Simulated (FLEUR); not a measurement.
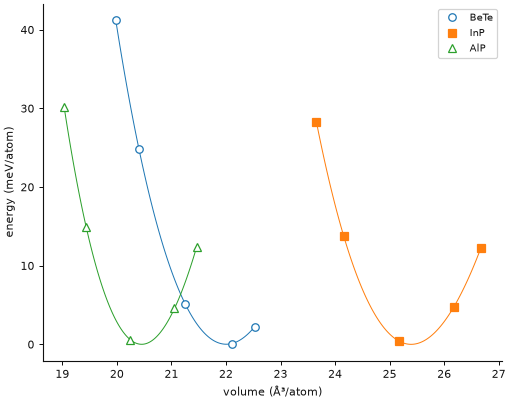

The plot gives the computed energy against volume, with one curve for each compound, for AlP, BeTe and InP (all in space group F-43m (No. 216)).

Calculation (FLEUR MaX-R8.1 (later development tree)): all-electron LAPW DFT, no spin polarisation; energies at scaled volumes of the given cell, shape and fractions fixed, counted from the fit's minimum, third-order Birch-Murnaghan fit. Level: PBEsol.

| setting | value |
| --- | --- |
| k mesh | 8×8×8 |
| occupations | Fermi–Dirac |
| smearing width | 0.05 eV |
| potentials | all electron |

> Order the curves by fitted equilibrium volume, smallest first.

AlP 20.454, BeTe 22.005, InP 25.394 Å³/atom.

> Order the curves by fitted bulk modulus, smallest first.

BeTe 60.1, InP 66.8, AlP 86.6 GPa.
